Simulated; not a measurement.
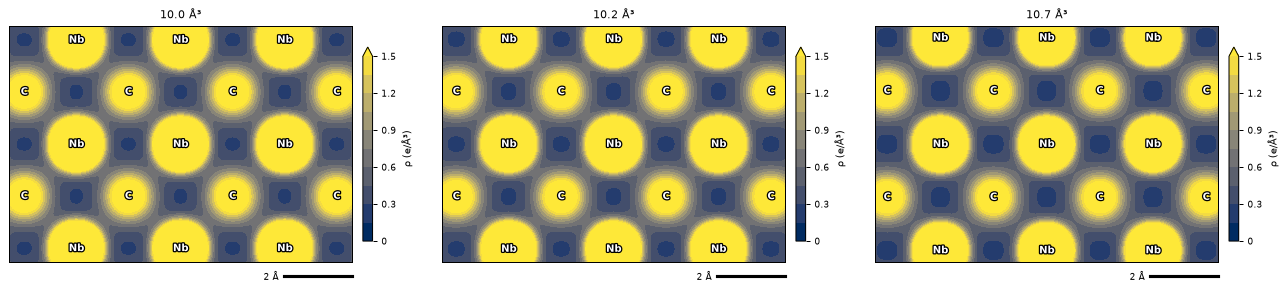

NbC. The valence pseudo-density of cells scaled evenly to different volumes (given per atom above each panel), on the (011) plane of each (indices in the axes of the cell below), at one length scale and on one colour scale.

Computed without spin polarisation.

The calculation used an electronic-structure code, DFT, PBEsol, PAW with the program's default frozen-core files, scalar-relativistic.

The density is the valence pseudo-density of a PAW calculation; it isn't the true density close to the nuclei.

The largest cell:

```
Nb C
1.0
     0.00000    2.20000    2.20000
     2.20000    0.00000    2.20000
     2.20000    2.20000    0.00000
Nb C
1 1
Direct
  0.00000 0.00000 0.00000
  0.50000 0.50000 0.50000
```

| volume (Å³/atom) | Nb–C contact in the plane (Å) | ρ at its midpoint (e/Å³) | pressure (GPa) | 
| --- | --- | --- | --- |
| 10.01 | 2.155 | 0.661 | 37.4 | 
| 10.22 | 2.170 | 0.641 | 27.9 | 
| 10.44 | 2.185 | ? | ? | 
| 10.65 | 2.200 | 0.604 | 11.6 | 

Estimate the missing row, and compare with the calculation.

Answer. Over the known rows ln ρ falls by 2.00 per Å of Nb–C distance (a least-squares line), which gives 0.622 e/Å³ at 2.185 Å; the calculation gives 0.622 e/Å³. For the pressure, a straight line in volume between the neighbouring rows gives 19.6 GPa; the calculation gives 19.4.

Run times: 4 timed runs behind this (inputs of 2 atoms) needed 2.2 to 11 s of wall time each, on one thread of AMD EPYC 9R45 (Zen 5). Launch command: `dft run input.yaml --threads 1 --pin off --max-ram 3072MiB --backend cpu --events-out ev --progress --plain --runs-dir out`. The hosts were shared with other jobs. The program was a development build.
